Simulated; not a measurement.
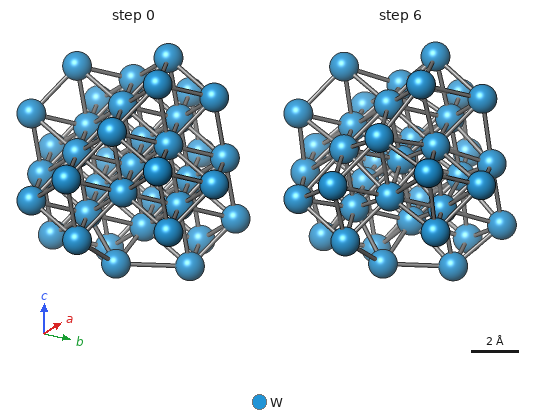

The structure of a defect cell of composition W (started half-way along a vacancy jump, in the symmetry of that start) before (left) and after (right) a relaxation, at one scale.

The picture is a ball-and-stick view of the atoms within 5.0 Å of the atom that moves most (axes of the conventional cell (2 times the calculation's cell)), seen from a free direction. Lengths and directions refer to the drawn axes.

Computed with an electronic-structure code, DFT PBE, scalar-relativistic, plane waves, PAW. (plane-wave cutoff 420 eV; k-point mesh 4 × 4 × 4; occupations gaussian; smearing width 0.1 eV; no spin polarisation; atoms relaxed in a fixed cell; force threshold 0.02 eV/Å; at most 60 steps)

> Summarise the run.

The energy falls by 1.913 eV per cell of the calculation in 4 accepted moves (6 points after the start). Largest force component: 1.1 eV/Å at the start, 0.02 eV/Å at the end. The line search rejected the trial steps at points 3, 5 of the run, counted from 0. The largest moves, 0.28 Å, are those of W atoms. The cell stays as it was. Some distances before and after: W–W 2.855 → 3.164 Å, W–W 2.855 → 3.106 Å, W–W 2.472 → 2.707 Å, W–W 2.855 → 2.649 Å.

Timing: the PBE relaxation behind this (26 atoms in its input) took 2.6 min of wall time on 4 threads of Intel Xeon at 2.3 GHz, with a peak memory of 2 GiB. Launch command: `dft run input.yaml --threads 4 --pin off --max-ram 2560MiB --backend cpu --events-out ev --progress --plain --runs-dir out`. The host was shared, so the time is rough. The program was a development build.
